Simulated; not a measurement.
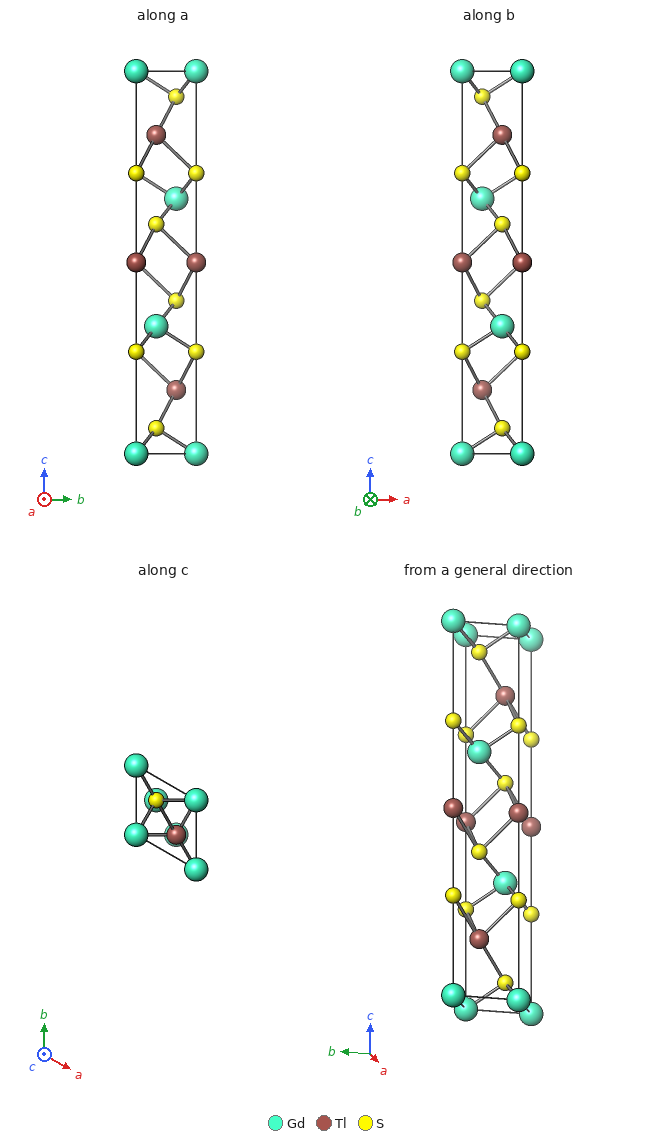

Ball-and-stick representation of a periodic structure, projected along the a axis, along the b axis, along the c axis and from a general direction. The outline marks the conventional unit cell.

Pairs joined by sticks: Gd–S up to 3.58 Å, S–Tl up to 3.81 Å (cut-off distances).

### Which compound is drawn?

GdTlS₂. The cell holds 3 Gd, 3 Tl, 6 S, counting shared atoms by their share.

### Lattice type?

Rhombohedral (trigonal R) lattice; the crystal system is trigonal.

### Give the space group.

R-3m (No. 166), with Gd on 3a, Tl on 3b and S on 6c.

### To which structure type does it belong?

Α-NaFeO₂ type.

The cell started as a structure listed in the Materials Project. The cell was then strained or its atoms displaced on purpose. The program was used for an electronic-structure calculation on it.

The run behind this (4 atoms in its input) took 86 s on 2 threads of Arm Neoverse V1, with a peak memory of 0.69 GiB. The host was shared with other jobs. The program was a development build.
